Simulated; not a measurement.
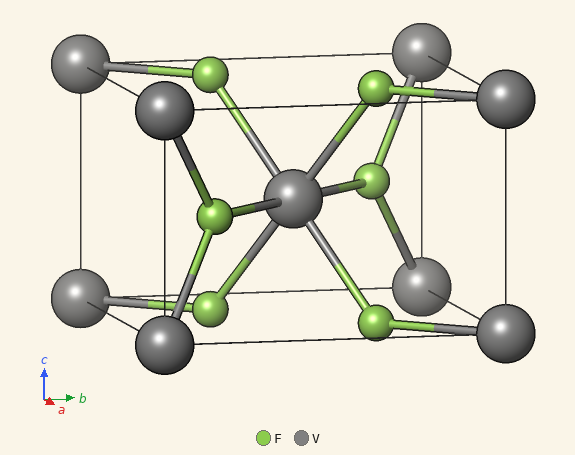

Shown here is a ball-and-stick view of the crystal, taken slightly off an axis. Thin lines show the simulation cell, with boundary atoms drawn in all their periodic places.

```xyz
6
Lattice="4.7776 0.0000 0.0000 0.0000 4.7776 0.0000 0.0000 0.0000 3.2179" Properties=species:S:1:pos:R:3 pbc="T T T"
F     1.4572    1.4572    0.0000
F     0.9316    3.8460    1.6090
F     3.3205    3.3205    0.0000
F     3.8460    0.9316    1.6090
V     0.0000    0.0000    0.0000
V     2.3888    2.3888    1.6090
```

All computed values are from DFT, PAW plane waves, r2SCAN. Settings: plane waves to 500 eV, a 5×5×7 k-point grid, Fermi-Dirac smearing of 0.1 eV, collinear spins.

Question: Describe the magnetic solution.

Answer: In the lowest state found: ferromagnetic (within this cell). Site moments: 2 V +2.3 μB. The net spin moment of the whole cell is 6.0 μB, including what lies between the atoms and on sites without an arrow.

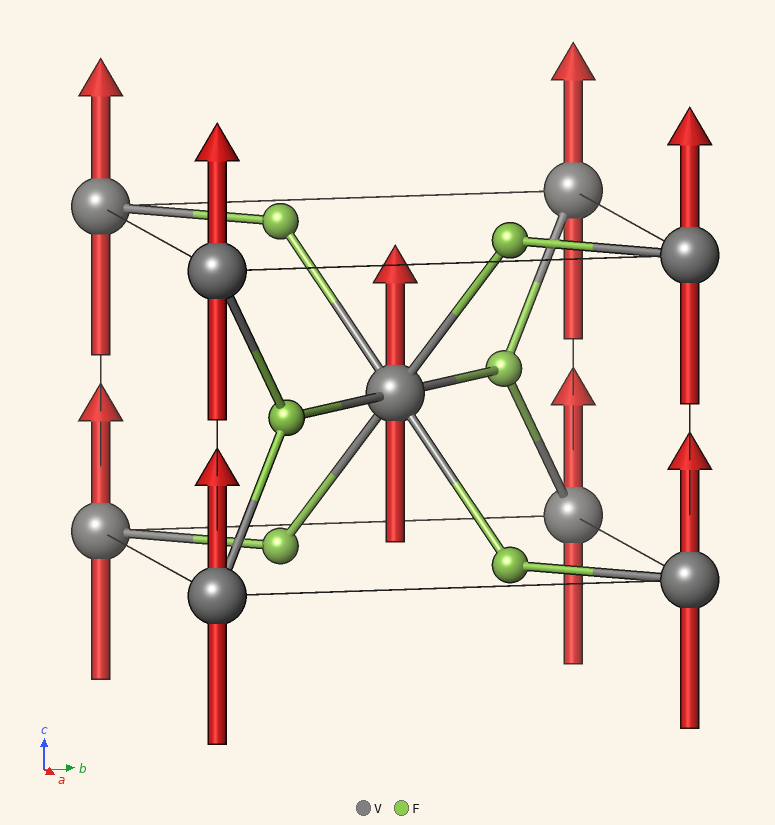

Arrows are the site magnetic moments above 0.25 μB (those induced on non-metal atoms are left out); longer means larger, and red and blue are up and down (without spin-orbit coupling the axis itself is arbitrary).

Shown is a structure as deposited in the Crystallography Open Database, scaled to 98.4 % of the listed volume, as it stood before any relaxation. It was run through an electronic-structure code as a DFT input.

Run time: the run behind this (6 atoms in its input) took 60 s (wall time) on one thread (processor not recorded). The program was a development build.
